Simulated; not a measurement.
# Single-point calculation, with input and output: FeCo (part 2 of 2)

FeCo (4 atoms in the cell); DFT r2SCAN, scalar-relativistic, plane waves, PAW, spin-polarised; cutoff 500 eV, 12×12×6 k-mesh, Gaussian smearing of 0.05 eV, collinear spins. The structure derives from an entry of the Crystallography Open Database. It belongs to a series of runs on one base structure; here: antiferromagnetic, doubled cell, propagation vector (0, 0, 1/2).

Geometry of the input (Å; fractional positions):
```
2.8379  0.0000  0.0000
0.0000  2.8379  0.0000
0.0000  0.0000  5.6759
Fe 0.5000  0.5000  0.2500
Co 0.0000  0.0000  0.0000
Fe 0.5000  0.5000  0.7500
Co 0.0000  0.0000  0.5000
```

Output, continued
```
Entropy (-TS):   -0.003251 eV (-0.813 meV/atom)
Fermi energy:    18.531976 eV
--- Per-component energies (eV) ---
  E_band       = -1046.870958
  E_kinetic    = 1601.094427
  E_local      = -9967.153306  (includes V_loc(G=0)·N_el)
  E_nonlocal   = 1360.648389
  E_hartree    = 4178.687359
  E_xc         = -540.681155
  E_vxc        = -794.380982  (∫ρ·V_xc dr)
  E_paw        = -5806.079947  (= ΣΔE_a)
  E_vpaw       = -1657.944092  (= ΣTr[D̂ρ^β])
  E_aug_tail   = 0.000616  (compensation charges beyond the density's cutoff)
  E_vtau       = 53.496257  (kinetic-family band-sum trace: ∫τ·v_τ [+ j·A + Jᵃ·Aᵃ] dr)
  E_ewald      = -10059.589637
  E_core_change = -1.169362  (= ΣΔE_core)
  E_smearing   = -0.003251  (= −TS)
  E_closure    = 0.000000  (closes the sum)
  Σ components = -19234.245867   (vs F -19234.245867, Δ=0.00e0)
--- Forces (eV/Å), atoms counted from 1 ---
  atom   1  Fe     0.00000000     0.00000000    -1.03773517
  atom   2  Co    -0.00000000     0.00000000     1.03775091
  atom   3  Fe     0.00000000     0.00000000    -1.03773440
  atom   4  Co    -0.00000000     0.00000000     1.03775179
  max |Σ_I F_I| component: 3.31e-5 eV/Å
--- Stress (GPa, compression-positive) ---
        4.100438       0.000000       0.000000
        0.000000       4.100438       0.000000
        0.000000       0.000000      -4.616502
  P = ⅓ Tr σ = 1.1948 GPa (11.948 kbar)
--- Band table (eV; the first three rows and the last of 224) ---
  k-point 0 ↑: bands = ["-81.4561", "-79.1240", "-74.8809", "-70.2275", "-43.3720", "-43.2025", "-43.2025", "-41.0390", "-40.9516", "-40.9516", "-39.5693", "-39.5068", "-39.5068", "-34.9771", "-34.8842", "-34.8842", "8.7303", "12.4484", "12.8498", "12.9098", "13.7213", "14.7780", "14.7990", "14.7990", "15.0867", "16.1433", "16.1433", "16.4687", "16.5273", "16.7061", "17.1545", "17.1545", "17.7608", "18.9916", "19.2200", "19.3402", "19.3402", "19.7591", "20.4848", "27.8805", "27.8833", "27.8833", "33.8737", "33.9980", "35.2260"]
  k-point 1 ↑: bands = ["-81.4561", "-79.1240", "-74.8809", "-70.2275", "-43.3720", "-43.2025", "-43.2025", "-41.0390", "-40.9516", "-40.9516", "-39.5692", "-39.5068", "-39.5068", "-34.9772", "-34.8842", "-34.8842", "8.8795", "11.9244", "12.8173", "12.8717", "14.0446", "14.7068", "14.7940", "14.7940", "15.0925", "16.1629", "16.1629", "16.5928", "16.6328", "16.6812", "17.1762", "17.1762", "17.7854", "18.9768", "19.2621", "19.2621", "19.3494", "19.7535", "20.6710", "26.9357", "28.1732", "28.1732", "33.4477", "33.4477", "33.8856"]
  k-point 2 ↑: bands = ["-81.4561", "-79.1240", "-74.8809", "-70.2275", "-43.3719", "-43.2025", "-43.2025", "-41.0391", "-40.9516", "-40.9516", "-39.5691", "-39.5068", "-39.5068", "-34.9773", "-34.8842", "-34.8842", "9.3184", "10.9449", "12.8349", "12.9189", "14.2887", "14.5712", "14.7846", "14.7846", "15.1045", "16.2008", "16.2008", "16.6338", "16.7150", "16.9011", "17.2275", "17.2275", "17.8323", "18.9459", "19.1020", "19.1020", "19.5617", "19.7422", "21.4485", "25.0568", "28.9869", "28.9869", "31.7218", "31.7218", "33.9133"]
  k-point 111 ↓: bands = ["-81.4501", "-79.1171", "-74.8713", "-70.2155", "-43.3635", "-43.2410", "-43.2410", "-41.0270", "-40.9972", "-40.9972", "-39.5620", "-39.5582", "-39.5582", "-34.9637", "-34.9523", "-34.9523", "12.9155", "13.4654", "13.7168", "13.7168", "14.3507", "14.4412", "15.0491", "15.0491", "15.6180", "15.7877", "15.7877", "16.1838", "16.3965", "16.6075", "16.7411", "16.7411", "19.4880", "19.7803", "19.9692", "20.6671", "21.6072", "21.6072", "22.5962", "22.5962", "25.0759", "25.3392", "26.3278", "26.3547", "32.0665"]
--- Löwdin populations: 4 sites ---
  site symbol       q [e]    m [muB]
     0     Fe     15.6303     3.1488
     1     Co     16.8167     1.4476
     2     Fe     15.6303    -3.1488
     3     Co     16.8167    -1.4476
  spilling = 0.016757 (of n_electrons = 66.000000)
```

File populations.tsv
```
# site	symbol	l	j	q_up	q_dn
# orbitals = lowdin
# n_electrons = 66.000000
# spilling = 0.016757
0	Fe	0_3S	-	0.993623	0.993881
0	Fe	0_4S	-	0.535401	0.480604
0	Fe	1_3P	-	2.998611	2.998739
0	Fe	2_3D	-	4.861913	1.767512
1	Co	0_3S	-	0.993611	0.993778
1	Co	0_4S	-	0.511486	0.490724
1	Co	1_3P	-	2.998627	2.998583
1	Co	2_3D	-	4.628435	3.201497
2	Fe	0_3S	-	0.993881	0.993623
2	Fe	0_4S	-	0.480604	0.535401
2	Fe	1_3P	-	2.998739	2.998611
2	Fe	2_3D	-	1.767513	4.861913
3	Co	0_3S	-	0.993778	0.993611
3	Co	0_4S	-	0.490724	0.511486
3	Co	1_3P	-	2.998583	2.998627
3	Co	2_3D	-	3.201497	4.628435
```

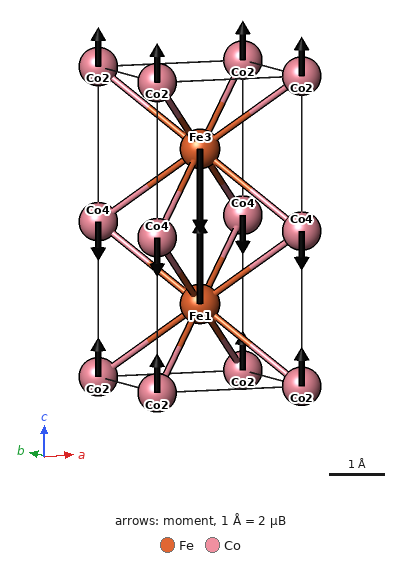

*Magnetic moments of the sites as black arrows (ball-and-stick view of the cell of the calculation, seen slightly off an axis; atoms are numbered from 1 in the order of the input); small moments hardly show. The run is collinear, so the axis drawn is arbitrary.*

Site moments: Fe1 (3.10 μB); Fe3 (−3.10 μB); Co4 (−1.45 μB); Co2 (1.45 μB). They are counted near the atoms and needn't add up to the moment of the cell.

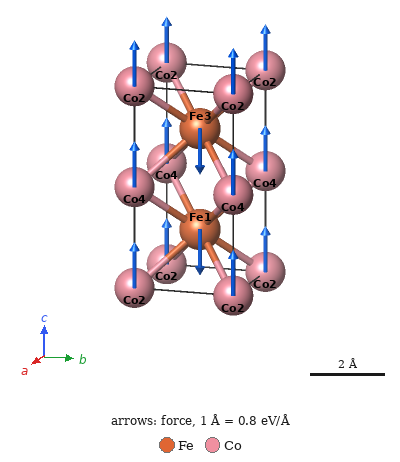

*Forces on the atoms as blue arrows (ball-and-stick view of the cell of the calculation, seen slightly off an axis; atoms are numbered from 1 in the order of the input).*

The largest act on Co2, Co4 (1.04 eV/Å); Fe1, Fe3 (1.04 eV/Å). The geometry is not a stationary point of this energy.

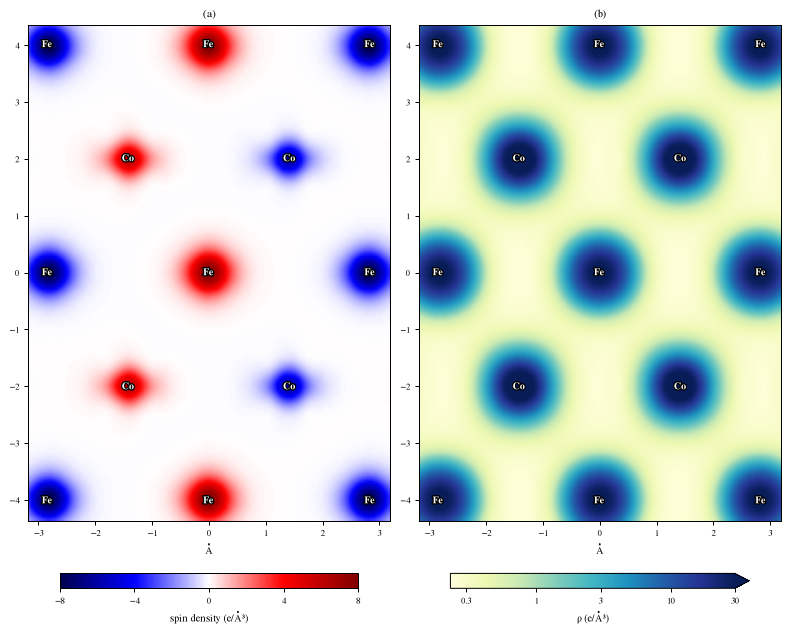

*(a) spin density; (b) valence electron density on the (11̄0) plane of the conventional cell of the magnetic structure.*

Fe–Co (2.46 Å): ρ is about 0.36 e/Å³ halfway. Away from the nuclei the density in this plane falls to 0.23 e/Å³ at its lowest. The cell of the calculation (4 atoms) carries 0.0 μB net. The fields are those of the smooth PAW valence density.

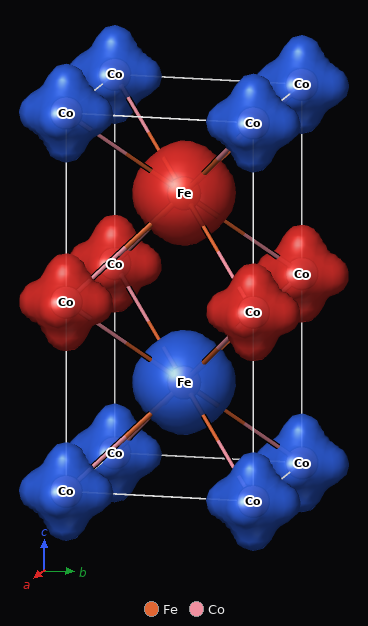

*Isosurfaces of the magnetisation density (up minus down) at +0.4 (blue) and −0.4 e/Å³ (red), seen slightly off an axis. Sticks mark near contacts. The outline is the cell set on symmetry axes of the magnetic structure.*

The cell of the calculation (4 atoms) carries 0.0 μB net.

Summary

```csv
quantity,value
outcome,converged
space group (tolerance 0.01 Å),Pm-3m (221)
electrons treated,66
free energy,−19234.2459 eV
Fermi energy,18.532 eV
gap on the k-point mesh,none (metallic)
net moment of the cell,0.00 μB
integrated absolute moment,9.53 μB
pressure,1.19 GPa
largest force (length of the vector),1.038 eV/Å
hardware,"4 threads of Arm Neoverse V2, 24 GiB of memory available, shared host"
wall time,56 s (CPU time 3.7 min)
peak memory,0.81 GiB
```

The electronic state found may not be the lowest one. The program warns: another magnetic order may lie lower; no lower state was ruled out.
